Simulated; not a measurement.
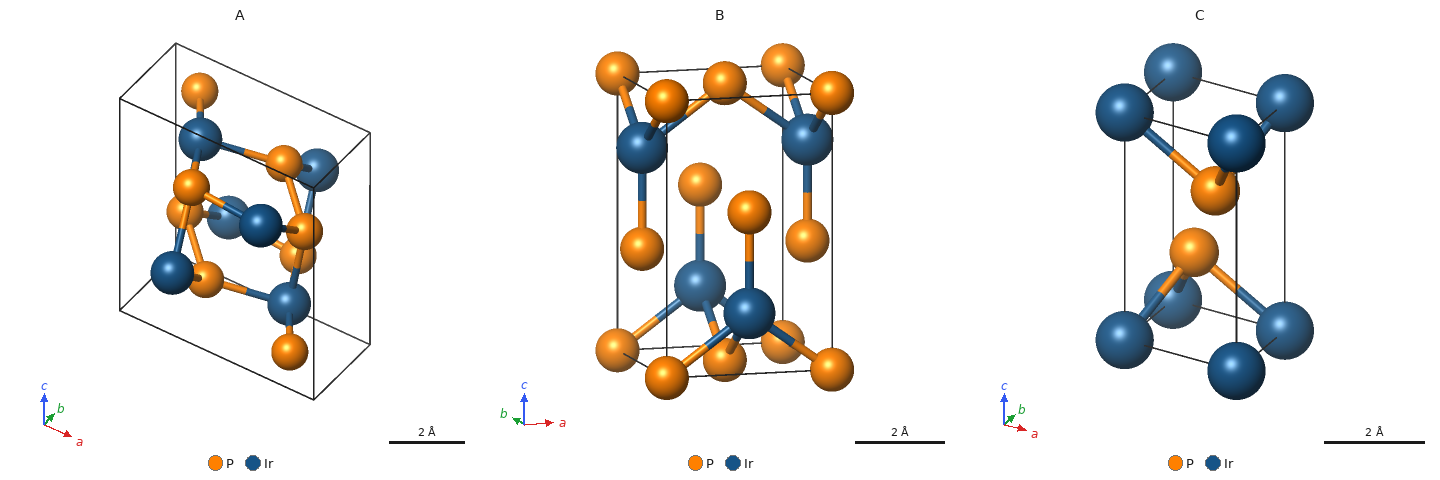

Three structures of P$_{2}$Ir, each relaxed to rest (conventional cells in solid outline, small ones repeated, each panel with its own scale). Method: DFT PBE, scalar-relativistic, plane waves, PAW, without spin polarisation.

**What are the structures shown?**

A: 12 atoms a cell on a primitive monoclinic lattice, P2_1/c; B: 6 atoms a cell on a primitive tetragonal lattice, P4/nmm; C: 3 atoms a cell on a primitive hexagonal lattice, P-3m1.

**Which of these is lowest in energy, and how far above it do the others lie?**

A, then C (+652 meV/atom) and B (+852 meV/atom), energies at zero smearing.

**Collect the results in a table.**

| panel | structure | E − E(lowest) (meV/atom) | volume (Å³/atom) | gap (eV) |
| --- | --- | --- | --- | --- |
| A | P2_1/c | 0 | 15.5 | 0.68 |
| C | P-3m1 | 652 | 15.0 | metal |
| B | P4/nmm | 852 | 16.1 | metal |

Some of these may be structure types tried for this composition rather than known phases, and the most stable form need not be among them. Gaps are taken on the k-mesh, the band path or extra points of each run.

Wall time of the runs: PBE single point (3 atoms), 22 s on 2 threads; PBE cell relaxation (2 runs, 6 to 12 atoms), 54 to 60 s each on 1 to 4 threads. They ran on various AMD EPYC, Arm Neoverse and Intel Xeon processors. This isn't a like-for-like benchmark. The hosts were shared, and the program was a development build.
